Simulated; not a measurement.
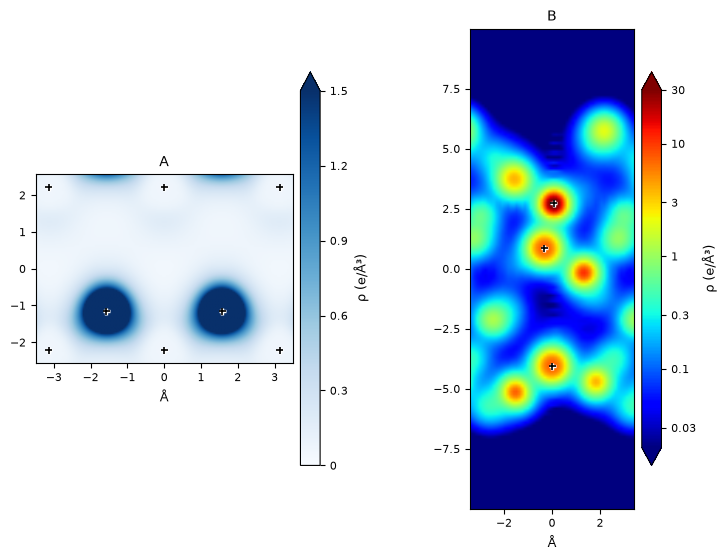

The valence charge density (pseudo) of 2 systems, each on a plane through atoms (crosses mark nuclei in the plane).

The calculation used DFT PBEsol, scalar-relativistic, plane waves, PAW.

System 1: AlGaN₂, the (100) plane of the conventional cell. Space group P-4m2; a structure from a database of computed crystals, not necessarily the ambient phase.

```cif
data_structure
_symmetry_space_group_name_H-M 'P 1'
_symmetry_Int_Tables_number 1
_cell_length_a 3.1426
_cell_length_b 3.1426
_cell_length_c 4.4232
_cell_angle_alpha 90.000
_cell_angle_beta 90.000
_cell_angle_gamma 90.000
_cell_volume 43.68
loop_
_atom_site_label
_atom_site_type_symbol
_atom_site_fract_x
_atom_site_fract_y
_atom_site_fract_z
_atom_site_occupancy
Al1 Al 0.50000 0.50000 0.50000 1
Ga1 Ga 0.00000 0.00000 0.00000 1
N1 N 0.50000 0.00000 0.73964 1
N2 N 0.00000 0.50000 0.26036 1
```

System 2: ZnO (slab), the (100) plane of the calculation cell, a cut from vacuum to vacuum. 

```xyz
20
Lattice="3.2300 0.0000 0.0000 -1.6150 5.9172 0.0000 0.0000 0.0000 26.9141" Properties=species:S:1:pos:R:3 pbc="T T T"
O     0.0001    3.4464    7.8971
Zn    1.6151    4.2076    8.5172
Zn    0.0002    1.8280    8.9594
O     1.6152    2.2149    9.9571
O     1.6153    5.8137    9.6288
Zn    1.6152    0.1591   10.8052
Zn    1.6153    3.2229   11.5550
O     0.0002    4.2876   11.9657
O     1.6151    1.3920   12.5099
Zn    0.0000    1.2970   13.5222
Zn    0.0001    4.5689   13.8648
O     1.6151    5.4821   14.5535
O     0.0000    2.8052   14.9072
Zn    1.6150    2.6850   15.9272
Zn    1.6150    5.8967   16.4173
O     1.6149    0.9518   17.0097
O     1.6145    4.1612   17.4414
Zn   -0.0006    3.7049   18.3306
Zn    1.6147    1.4661   18.8681
O    -0.0003    2.1939   19.4874
```

### Match each panel to its system.

Panel A is system 1, AlGaN₂: the plane holds Al and N. Al–N (1.90 Å): the density is about 0.68 e/Å³ at the midpoint. Panel B is system 2, ZnO: the plane holds O and Zn. Zn–O (1.91 Å): the density is about 0.71 e/Å³ at the midpoint.

Wall times: PBEsol cell relaxation (4 atoms), 18 s on one thread of Intel Xeon Platinum 8488C (Sapphire Rapids); PBEsol relaxation (20 atoms), 15 min on 2 threads of AMD EPYC 9R45 (Zen 5). Launch command of the longer: `dft run input.yaml --threads 2 --pin off --max-ram 5120MiB --backend cpu --events-out ev --progress --plain --runs-dir out`. The times give a sense of scale, and aren't a controlled comparison. The hosts were shared with other jobs. The program was a development build.
